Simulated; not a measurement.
System: Ga₅O₈ (cell with a defect).

Input file:

```
crystal:
  lattice:
    - [4.758267985, -1.5236550137, 5.6478147156]
    - [6.1387111958, 4.5709650412, 0.0036337036]
    - [-1.3804432107, 6.0946200549, 5.6441810121]
  atoms:
    - { symbol: Ga, position: [0.8486624139, 0.8338738635, 0.8367602058] }
    - { symbol: Ga, position: [0.0986624139, 0.5838738635, 0.5867602058] }
    - { symbol: Ga, position: [0.5986624139, 0.0838738635, 0.0867602058] }
    - { symbol: Ga, position: [0.3486624139, 0.3338738635, 0.3367602058] }
    - { symbol: Ga, position: [0.9013375861, 0.4161261365, 0.4132397942] }
    - { symbol: Ga, position: [0.1513375861, 0.1661261365, 0.1632397942] }
    - { symbol: Ga, position: [0.6513375861, 0.6661261365, 0.6632397942] }
    - { symbol: Ga, position: [0.4013375861, 0.9161261365, 0.9132397942] }
    - { symbol: Ga, position: [0.2844114743, 0.534548851, 0.9201912304] }
    - { symbol: Ga, position: [0.7844114743, 0.034548851, 0.4201912304] }
    - { symbol: Ga, position: [0.5344114743, 0.284548851, 0.6701912304] }
    - { symbol: Ga, position: [0.7155885257, 0.465451149, 0.0798087696] }
    - { symbol: Ga, position: [0.9655885257, 0.215451149, 0.8298087696] }
    - { symbol: Ga, position: [0.4655885257, 0.715451149, 0.3298087696] }
    - { symbol: Ga, position: [0.2155885257, 0.965451149, 0.5798087696] }
    - { symbol: O, position: [0.9998595258, 0.0076735398, 0.7442097266] }
    - { symbol: O, position: [0.2498595258, 0.7576735398, 0.4942097266] }
    - { symbol: O, position: [0.7498595258, 0.2576735398, 0.9942097266] }
    - { symbol: O, position: [0.4998595258, 0.5076735398, 0.2442097266] }
    - { symbol: O, position: [0.7501404742, 0.2423264602, 0.5057902734] }
    - { symbol: O, position: [0.0001404742, 0.9923264602, 0.2557902734], spin: 0.25 }
    - { symbol: O, position: [0.5001404742, 0.4923264602, 0.7557902734] }
    - { symbol: O, position: [0.2501404742, 0.7423264602, 0.0057902734], spin: 0.25 }
    - { symbol: O, position: [0.0887022385, 0.5648587507, 0.3485314966], spin: 0.25 }
    - { symbol: O, position: [0.3387022385, 0.3148587507, 0.0985314966] }
    - { symbol: O, position: [0.8387022385, 0.8148587507, 0.5985314966] }
    - { symbol: O, position: [0.5887022385, 0.0648587507, 0.8485314966] }
    - { symbol: O, position: [0.6612977615, 0.6851412493, 0.9014685034] }
    - { symbol: O, position: [0.9112977615, 0.4351412493, 0.6514685034] }
    - { symbol: O, position: [0.4112977615, 0.9351412493, 0.1514685034] }
    - { symbol: O, position: [0.1612977615, 0.1851412493, 0.4014685034] }
    - { symbol: O, position: [0.4287531891, 0.9018001783, 0.6808381635] }
    - { symbol: O, position: [0.6787531891, 0.6518001783, 0.4308381635] }
    - { symbol: O, position: [0.1787531891, 0.1518001783, 0.9308381635] }
    - { symbol: O, position: [0.9287531891, 0.4018001783, 0.1808381635] }
    - { symbol: O, position: [0.3212468109, 0.3481998217, 0.5691618365] }
    - { symbol: O, position: [0.5712468109, 0.0981998217, 0.3191618365] }
    - { symbol: O, position: [0.0712468109, 0.5981998217, 0.8191618365] }
    - { symbol: O, position: [0.8212468109, 0.8481998217, 0.0691618365], spin: 0.25 }
  host:
    lattice:
      - [6.1387111958, -1.5236550137, 0.0036337036]
      - [6.1387111958, 1.5236550137, 0.0036337036]
      - [-1.3804432107, 0.0, 5.6441810121]
    atoms:
      - { symbol: Ga, position: [0.3412681387, 0.3412681387, 0.6854226197] }
      - { symbol: Ga, position: [0.6587318613, 0.6587318613, 0.3145773803] }
      - { symbol: Ga, position: [0.9094801626, 0.9094801626, 0.2046027047] }
      - { symbol: Ga, position: [0.0905198374, 0.0905198374, 0.7953972953] }
      - { symbol: O, position: [0.5037665328, 0.5037665328, 0.7440692525] }
      - { symbol: O, position: [0.4962334672, 0.4962334672, 0.2559307475] }
      - { symbol: O, position: [0.8267804946, 0.8267804946, 0.4372337351] }
      - { symbol: O, position: [0.1732195054, 0.1732195054, 0.5627662649] }
      - { symbol: O, position: [0.1652766837, 0.1652766837, 0.1095913527] }
      - { symbol: O, position: [0.8347233163, 0.8347233163, 0.8904086473] }
basis:
  ecutwfc: 420
  xc_grid: 2
kpoints:
  mp_grid: { grid: [2, 2, 2], shift: [0.5, 0.5, 0.5] }
hamiltonian:
  xc: pbesol
scf:
  occupations: { method: gaussian, width: 0.01 }
output:
  forces: true
  stress: false
  eigenvalues: true
  populations: true
  charged_corrections: { defect_position: [0.03441147, 0.78454885, 0.17019123] }
  write_density: true
  write_potential: true
  elf: true
  volumetric_format: npy
magnetization:
  spin_polarized: true
relax:
  adjacent_minimum: "off"
  f_tol: 0.025
  max_steps: 45
```

Command:

```sh
dft run input.yaml --threads 4 --pin off --max-ram 10240MiB --backend cpu --events-out ev --progress --plain --runs-dir out
```

The fields are those of the run's last geometry, not of the input's.

Spin-polarised.

Theory: DFT PBEsol, scalar-relativistic, plane waves, PAW.

Q: What can the converged valence pseudo-density, electron localisation function and spin density tell about the bonding?

A: Ga–O (1.85 Å): the density is about 0.83 e/Å³ at the midpoint; the ELF peaks at about 0.80 in the valence shell of O, 0.6 Å from its nucleus, and is about 0.40 at the midpoint.
Ga–O (1.85 Å): the density is about 0.83 e/Å³ at the midpoint; the ELF peaks at about 0.80 in the valence shell of O, 0.6 Å from its nucleus, and is about 0.40 at the midpoint.
Ga–O (1.94 Å): the density is about 0.66 e/Å³ at the midpoint; the ELF peaks at about 0.85 in the valence shell of O, 0.6 Å from its nucleus, and is about 0.35 at the midpoint.
Ga–O (1.94 Å): ρ is about 0.66 e/Å³ halfway; the ELF peaks at about 0.85 in the valence shell of O, 0.6 Å from its nucleus, and is about 0.35 at the midpoint.
The largest spin moments sit on O: +0.6 μB (×3) in one cell of 39 atoms, with smaller moments on other sites: O (up to +0.22 μB): parallel main moments (a ferromagnetic arrangement) in this solution. The cell of the calculation (39 atoms) carries 3.0 μB of net spin moment.

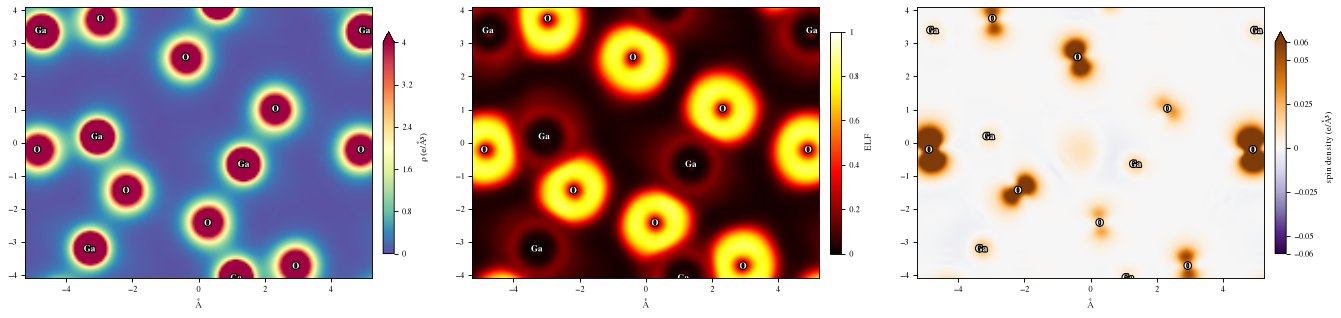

Computed valence pseudo-density, electron localisation function and spin density on the (111) plane of the calculation cell, in this order. 

Core electrons are frozen (PAW), and the valence fields are smoothed inside the atomic spheres.

Run time: the PBEsol relaxation behind this (39 atoms in its input) took 5.6 min on 4 threads of Intel Xeon Platinum 8375C (Ice Lake), with a peak memory of 2.2 GiB. The machine was shared with other jobs. The program was a development build.
